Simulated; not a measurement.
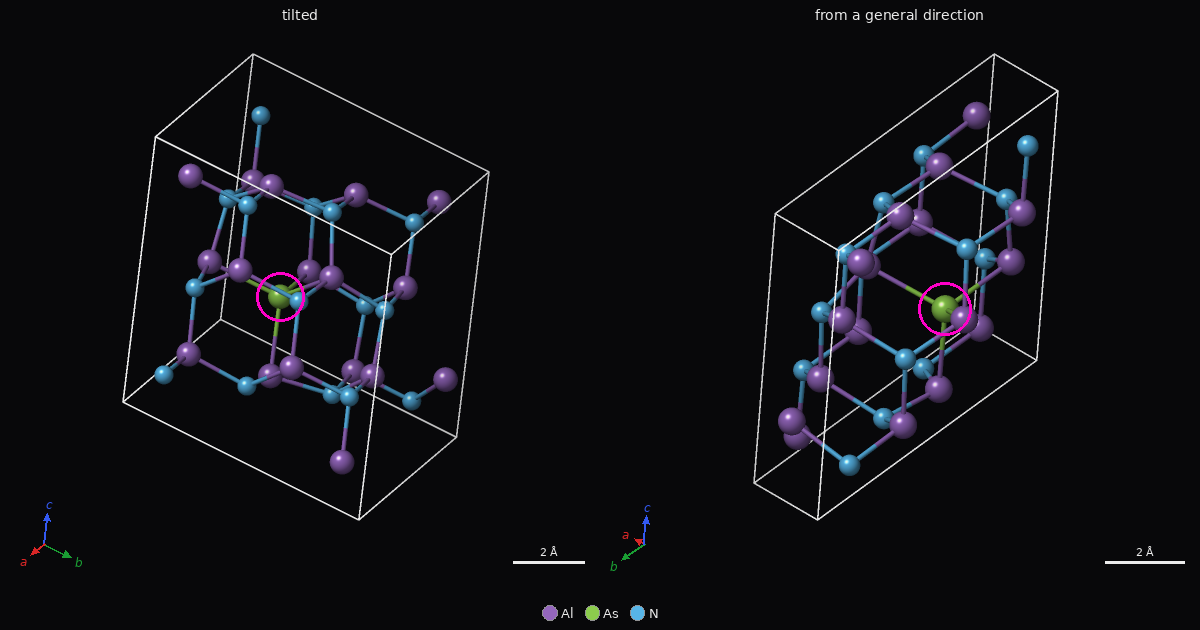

Ball-and-stick drawing of the structure, looking slightly off an axis and from a general direction. Atoms at the boundary of the supercell (the box) are drawn once for each face, edge or corner they touch. The host is AlN, in a cell of 32 sites, and the cell carries a charge of +1. A ring marks the defect's site.

What imperfection does the supercell contain?

Answer. Arsenic on a nitrogen site (a substitutional impurity). It is bonded to four Al in a tetrahedral arrangement at about 2.3 Å.

The calculation used an electronic-structure code, DFT PBE, scalar-relativistic, plane waves, PAW, with plane waves up to 420 eV, a 2×2×2 k-point grid, Gaussian smearing of 0.01 eV, collinear spins.

Does the defective cell carry a moment?

Answer. Yes, 1.0 μB in the cell.

The atoms were relaxed in the host's cell with DFT PBE, scalar-relativistic, plane waves, PAW.

Run time: the PBE relaxation behind this (32 atoms in its input) needed 39 s of wall time on 4 threads of Intel Xeon 6975P-C (Granite Rapids), with a peak memory of 1.2 GiB. The machine was shared, and the program was a development build.
